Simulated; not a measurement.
# Geometry relaxation, with input and output: TiO₂ (part 3 of 3)

The same run, continued: TiO₂ (slab, 15 atoms in the cell); DFT r2SCAN, scalar-relativistic, plane waves, PAW, no spin polarisation; cutoff 500 eV, 9×6×1 k-mesh, Gaussian smearing of 0.05 eV. The structure derives from an entry of the Crystallography Open Database.

Geometry of the input (Å; fractional positions):
```
2.9535  0.0000  0.0000
0.0000  4.5969  0.0000
0.0000  0.0000  25.9901
O  0.5000  0.1954  0.2886
Ti 0.0000  0.0000  0.3231
O  0.5000  0.8046  0.3577
O  0.0000  0.3046  0.3770
Ti 0.5000  0.5000  0.4116
O  0.0000  0.6954  0.4461
O  0.5000  0.1954  0.4654
Ti 0.0000  0.0000  0.5000
O  0.5000  0.8046  0.5346
O  0.0000  0.3046  0.5539
Ti 0.5000  0.5000  0.5884
O  0.0000  0.6954  0.6230
O  0.5000  0.1954  0.6423
Ti 0.0000  0.0000  0.6769
O  0.5000  0.8046  0.7114
```

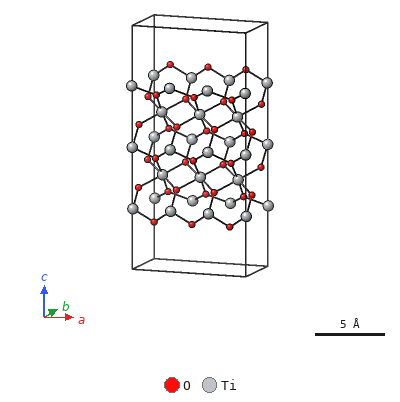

Figure 1. The geometry at step 5 of the log (ball-and-stick view of the 3 × 1 repeat of the cell, with the vacuum cut short, seen slightly off an axis).

Output, continued:
```
--- Relaxed structure (9 steps of the walk, 8 accepted, 0 SCFs on fresh bases) ---
  F+E_penalty+E_count = -18229.82657600 eV   max|allowed force component| = 1.509e-2 eV/Å
  atoms:
    - { symbol: O, position: [0.5, 0.12907850142835253, 0.2868418220541698] }
    - { symbol: Ti, position: [0.0, 0.021348837194764193, 0.3243934894741387] }
    - { symbol: O, position: [0.5, 0.7621110299021977, 0.35472278672178537] }
    - { symbol: O, position: [0.0, 0.28455993287520687, 0.3774962686648035] }
    - { symbol: Ti, position: [0.5, 0.5095511523549726, 0.4107152021942124] }
    - { symbol: O, position: [0.0, 0.6941469669740242, 0.44479879132547073] }
    - { symbol: O, position: [0.5, 0.1947961406522175, 0.46592926739896734] }
    - { symbol: Ti, position: [0.0, -2.783811934828067e-8, 0.499999997047826] }
    - { symbol: O, position: [0.5, 0.8052038123644295, 0.5340707432091796] }
    - { symbol: O, position: [0.0, 0.3058530172478001, 0.555201211045302] }
    - { symbol: Ti, position: [0.5, 0.49044883292329217, 0.5892847888729666] }
    - { symbol: O, position: [0.0, 0.7154400530393883, 0.622503736570777] }
    - { symbol: O, position: [0.5, 0.2378889918082229, 0.6452772174581203] }
    - { symbol: Ti, position: [0.0, -0.021348802186488505, 0.6756065019218815] }
    - { symbol: O, position: [0.5, 0.8709215612597394, 0.7131581760403991] }
```

Trajectory as extended XYZ (Å, eV, eV/Å), 9 frames, from step=1 to step=9:
```
15
Lattice="2.9535 0.0000 0.0000 0.0000 4.5969 0.0000 0.0000 0.0000 25.9901" Properties=species:S:1:pos:R:3:forces:R:3 step=1 energy=-18228.43280
O     1.4768    0.8981    7.5000    0.0000  -2.3990   1.0653
Ti    0.0000    0.0000    8.3981    0.0000   4.0226  -0.5863
O     1.4768    3.6988    9.2962    0.0000  -1.1506  -0.0746
O     0.0000    1.4004    9.7985    0.0000  -0.4719  -0.3281
Ti    1.4768    2.2985   10.6966    0.0000   0.0985  -0.0492
O     0.0000    3.1966   11.5947    0.0000  -0.0722  -0.0757
O     1.4768    0.8981   12.0969    0.0000  -0.0352   0.0349
Ti    0.0000    0.0000   12.9950    0.0000   0.0000   0.0000
O     1.4768    3.6988   13.8931    0.0000   0.0352  -0.0349
O     0.0000    1.4004   14.3954    0.0000   0.0722   0.0757
Ti    1.4768    2.2985   15.2935    0.0000  -0.0985   0.0492
O     0.0000    3.1966   16.1916    0.0000   0.4719   0.3281
O     1.4768    0.8981   16.6939    0.0000   1.1506   0.0746
Ti    0.0000    0.0000   17.5920    0.0000  -4.0226   0.5863
O     1.4768    3.6988   18.4901    0.0000   2.3990  -1.0653
15
Lattice="2.9535 0.0000 0.0000 0.0000 4.5969 0.0000 0.0000 0.0000 25.9901" Properties=species:S:1:pos:R:3:forces:R:3 step=2 energy=-18229.30838
O     1.4768    0.7312    7.4287    0.0000  -1.1374   1.0000
Ti    0.0000    0.0575    8.4148    0.0000   2.3186  -0.7579
O     1.4768    3.6399    9.2380    0.0000  -1.0628   0.5119
O     0.0000    1.4042    9.8122    0.0000  -0.6756  -0.5364
Ti    1.4768    2.3016   10.6972    0.0000   0.6110  -0.2482
O     0.0000    3.2026   11.5875    0.0000   0.0019  -0.0351
O     1.4768    0.9028   12.1019    0.0000  -0.0671   0.0332
Ti    0.0000    0.0000   12.9950    0.0000   0.0000   0.0000
O     1.4768    3.6942   13.8882    0.0000   0.0671  -0.0332
O     0.0000    1.3943   14.4025    0.0000  -0.0019   0.0351
Ti    1.4768    2.2953   15.2929    0.0000  -0.6110   0.2482
O     0.0000    3.1928   16.1779    0.0000   0.6756   0.5364
O     1.4768    0.9570   16.7521    0.0000   1.0628  -0.5119
Ti    0.0000   -0.0575   17.5752    0.0000  -2.3186   0.7579
O     1.4768    3.8658   18.5613    0.0000   1.1374  -1.0000
15
Lattice="2.9535 0.0000 0.0000 0.0000 4.5969 0.0000 0.0000 0.0000 25.9901" Properties=species:S:1:pos:R:3:forces:R:3 step=3 energy=-18229.75297
O     1.4768    0.5981    7.4888    0.0000   0.2489  -0.4118
Ti    0.0000    0.1097    8.4487    0.0000  -0.3095   0.2245
O     1.4768    3.5182    9.2201    0.0000  -0.1230   0.2873
O     0.0000    1.3566    9.8168    0.0000  -0.4158  -0.1144
Ti    1.4768    2.3088   10.6861    0.0000   0.9031   0.0149
O     0.0000    3.2188   11.5667    0.0000  -0.2314  -0.0821
O     1.4768    0.9062   12.1051    0.0000  -0.1007   0.1079
Ti    0.0000    0.0000   12.9950    0.0000   0.0000   0.0000
O     1.4768    3.6907   13.8850    0.0000   0.1007  -0.1079
O     0.0000    1.3782   14.4234    0.0000   0.2314   0.0821
Ti    1.4768    2.2882   15.3039    0.0000  -0.9031  -0.0149
O     0.0000    3.2404   16.1733    0.0000   0.4158   0.1144
O     1.4768    1.0788   16.7700    0.0000   0.1230  -0.2873
Ti    0.0000   -0.1097   17.5414    0.0000   0.3095  -0.2245
O     1.4768    3.9988   18.5013    0.0000  -0.2489   0.4118
15
Lattice="2.9535 0.0000 0.0000 0.0000 4.5969 0.0000 0.0000 0.0000 25.9901" Properties=species:S:1:pos:R:3:forces:R:3 step=4 energy=-18229.81067
O     1.4768    0.5736    7.4550    0.0000   0.0758  -0.0217
Ti    0.0000    0.0944    8.4382    0.0000  -0.0010   0.0841
O     1.4768    3.5079    9.2276    0.0000  -0.0024   0.0632
O     0.0000    1.3288    9.8155    0.0000  -0.1941  -0.0989
Ti    1.4768    2.3306   10.6865    0.0000   0.3082  -0.0316
O     0.0000    3.2160   11.5655    0.0000  -0.2083  -0.1211
O     1.4768    0.9099   12.1116    0.0000  -0.0983   0.0835
Ti    0.0000    0.0000   12.9950    0.0000   0.0000   0.0000
O     1.4768    3.6870   13.8785    0.0000   0.0983  -0.0835
O     0.0000    1.3809   14.4246    0.0000   0.2083   0.1211
Ti    1.4768    2.2664   15.3036    0.0000  -0.3082   0.0316
O     0.0000    3.2682   16.1746    0.0000   0.1941   0.0989
O     1.4768    1.0890   16.7625    0.0000   0.0024  -0.0632
Ti    0.0000   -0.0944   17.5518    0.0000   0.0010  -0.0841
O     1.4768    4.0234   18.5351    0.0000  -0.0758   0.0217
15
Lattice="2.9535 0.0000 0.0000 0.0000 4.5969 0.0000 0.0000 0.0000 25.9901" Properties=species:S:1:pos:R:3:forces:R:3 step=5 energy=-18229.80406 accepted=F
O     1.4768    0.6167    7.4282    0.0000  -0.0149   0.0068
Ti    0.0000    0.1182    8.4020    0.0000  -0.0357  -0.0847
O     1.4768    3.5210    9.1933    0.0000  -0.0976   0.0510
O     0.0000    1.3074    9.7849    0.0000   0.2259   0.1907
Ti    1.4768    2.3694   10.6467    0.0000  -0.2724   0.1118
O     0.0000    3.1945   11.5364    0.0000  -0.0114  -0.0309
O     1.4768    0.8933   12.1234    0.0000   0.2951  -0.3267
Ti    0.0000    0.0000   12.9950    0.0000   0.0000   0.0000
O     1.4768    3.7036   13.8667    0.0000  -0.2950   0.3267
O     0.0000    1.4024   14.4537    0.0000   0.0113   0.0309
Ti    1.4768    2.2276   15.3433    0.0000   0.2724  -0.1117
O     0.0000    3.2896   16.2052    0.0000  -0.2259  -0.1908
O     1.4768    1.0760   16.7968    0.0000   0.0976  -0.0510
Ti    0.0000   -0.1182   17.5881    0.0000   0.0357   0.0848
O     1.4768    3.9802   18.5619    0.0000   0.0149  -0.0068
15
Lattice="2.9535 0.0000 0.0000 0.0000 4.5969 0.0000 0.0000 0.0000 25.9901" Properties=species:S:1:pos:R:3:forces:R:3 step=6 energy=-18229.82585
O     1.4768    0.5986    7.4540    0.0000  -0.0151   0.0124
Ti    0.0000    0.1027    8.4301    0.0000  -0.0209   0.0008
O     1.4768    3.5102    9.2254    0.0000  -0.0215   0.0047
O     0.0000    1.3107    9.8098    0.0000   0.0467   0.0519
Ti    1.4768    2.3441   10.6787    0.0000   0.0057  -0.1258
O     0.0000    3.1935   11.5604    0.0000   0.0039   0.0341
O     1.4768    0.8979   12.1117    0.0000  -0.0054  -0.0009
Ti    0.0000    0.0000   12.9950    0.0000   0.0000   0.0000
O     1.4768    3.6990   13.8784    0.0000   0.0054   0.0009
O     0.0000    1.4035   14.4297    0.0000  -0.0039  -0.0341
Ti    1.4768    2.2529   15.3113    0.0000  -0.0057   0.1258
O     0.0000    3.2862   16.1803    0.0000  -0.0467  -0.0519
O     1.4768    1.0867   16.7647    0.0000   0.0215  -0.0047
Ti    0.0000   -0.1027   17.5600    0.0000   0.0209  -0.0008
O     1.4768    3.9983   18.5361    0.0000   0.0151  -0.0124
15
Lattice="2.9535 0.0000 0.0000 0.0000 4.5969 0.0000 0.0000 0.0000 25.9901" Properties=species:S:1:pos:R:3:forces:R:3 step=7 energy=-18229.82621
O     1.4768    0.5911    7.4543    0.0000   0.0054  -0.0034
Ti    0.0000    0.0974    8.4310    0.0000   0.0286  -0.0034
O     1.4768    3.5049    9.2213    0.0000   0.0186  -0.0393
O     0.0000    1.3098    9.8092    0.0000  -0.0238  -0.0243
Ti    1.4768    2.3437   10.6714    0.0000  -0.0299   0.0919
O     0.0000    3.1912   11.5587    0.0000   0.0038  -0.0007
O     1.4768    0.8965   12.1094    0.0000  -0.0072   0.0002
Ti    0.0000    0.0000   12.9950    0.0000   0.0000   0.0000
O     1.4768    3.7005   13.8807    0.0000   0.0072  -0.0002
O     0.0000    1.4057   14.4314    0.0000  -0.0038   0.0007
Ti    1.4768    2.2533   15.3187    0.0000   0.0299  -0.0919
O     0.0000    3.2871   16.1808    0.0000   0.0238   0.0243
O     1.4768    1.0921   16.7688    0.0000  -0.0186   0.0393
Ti    0.0000   -0.0974   17.5591    0.0000  -0.0286   0.0034
O     1.4768    4.0058   18.5357    0.0000  -0.0054   0.0034
15
Lattice="2.9535 0.0000 0.0000 0.0000 4.5969 0.0000 0.0000 0.0000 25.9901" Properties=species:S:1:pos:R:3:forces:R:3 step=8 energy=-18229.82658
O     1.4768    0.5934    7.4550    0.0000   0.0037   0.0004
Ti    0.0000    0.0981    8.4310    0.0000   0.0045  -0.0101
O     1.4768    3.5034    9.2193    0.0000  -0.0067   0.0152
O     0.0000    1.3081    9.8112    0.0000   0.0030   0.0045
Ti    1.4768    2.3424   10.6745    0.0000  -0.0042  -0.0128
O     0.0000    3.1910   11.5604    0.0000   0.0023   0.0019
O     1.4768    0.8955   12.1095    0.0000   0.0039  -0.0017
Ti    0.0000    0.0000   12.9950    0.0000   0.0000   0.0000
O     1.4768    3.7015   13.8805    0.0000  -0.0039   0.0017
O     0.0000    1.4060   14.4297    0.0000  -0.0023  -0.0020
Ti    1.4768    2.2546   15.3156    0.0000   0.0042   0.0128
O     0.0000    3.2888   16.1789    0.0000  -0.0030  -0.0045
O     1.4768    1.0936   16.7708    0.0000   0.0067  -0.0152
Ti    0.0000   -0.0981   17.5591    0.0000  -0.0045   0.0101
O     1.4768    4.0036   18.5350    0.0000  -0.0037  -0.0004
15
Lattice="2.9535 0.0000 0.0000 0.0000 4.5969 0.0000 0.0000 0.0000 25.9901" Properties=species:S:1:pos:R:3:forces:R:3 step=9 energy=-18229.82658
O     1.4768    0.5934    7.4550    0.0000   0.0037   0.0004
Ti    0.0000    0.0981    8.4310    0.0000   0.0047  -0.0099
O     1.4768    3.5034    9.2193    0.0000  -0.0065   0.0151
O     0.0000    1.3081    9.8112    0.0000   0.0027   0.0043
Ti    1.4768    2.3424   10.6745    0.0000  -0.0043  -0.0121
O     0.0000    3.1910   11.5604    0.0000   0.0022   0.0019
O     1.4768    0.8955   12.1095    0.0000   0.0040  -0.0017
Ti    0.0000    0.0000   12.9950    0.0000   0.0000   0.0000
O     1.4768    3.7015   13.8805    0.0000  -0.0040   0.0017
O     0.0000    1.4060   14.4297    0.0000  -0.0022  -0.0019
Ti    1.4768    2.2546   15.3156    0.0000   0.0043   0.0121
O     0.0000    3.2888   16.1789    0.0000  -0.0027  -0.0043
O     1.4768    1.0936   16.7708    0.0000   0.0065  -0.0151
Ti    0.0000   -0.0981   17.5591    0.0000  -0.0047   0.0099
O     1.4768    4.0036   18.5350    0.0000  -0.0037  -0.0004
```

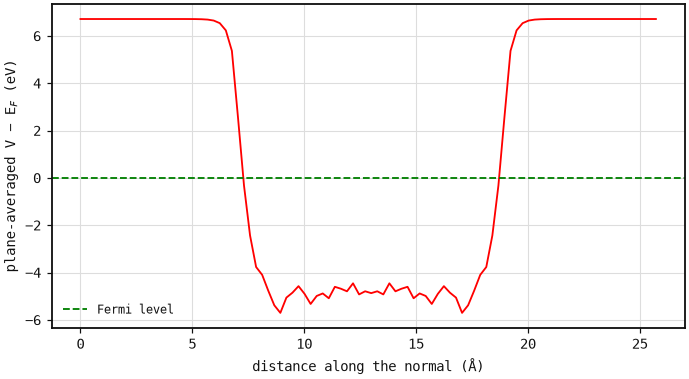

Figure 2. Plane average of the electrostatic potential energy of an electron across the cell, from the Fermi level. The vacuum level lies 6.71 eV above the Fermi level.

Key numbers:

| quantity | value |
| --- | --- |
| outcome | converged |
| electrons treated | 120 |
| free energy | −18229.8266 eV |
| vacuum level above the Fermi level, top face | 6.71 eV |
| vacuum level above the Fermi level, bottom face | 6.71 eV |
| Fermi energy | 0.658 eV |
| gap on the k-point mesh | 2.47 eV |
| final volume | 352.87 Å³ |
| vacuum level above the Fermi level (upper face) | 6.71 eV |
| largest force (length of the vector) at the end | 0.016 eV/Å |
| wall time | 8.3 min (CPU time 17 min) |
| peak memory | 1.4 GiB |

Hardware used: 2 threads of Arm Neoverse V2. The host was shared, and the program was a development build.
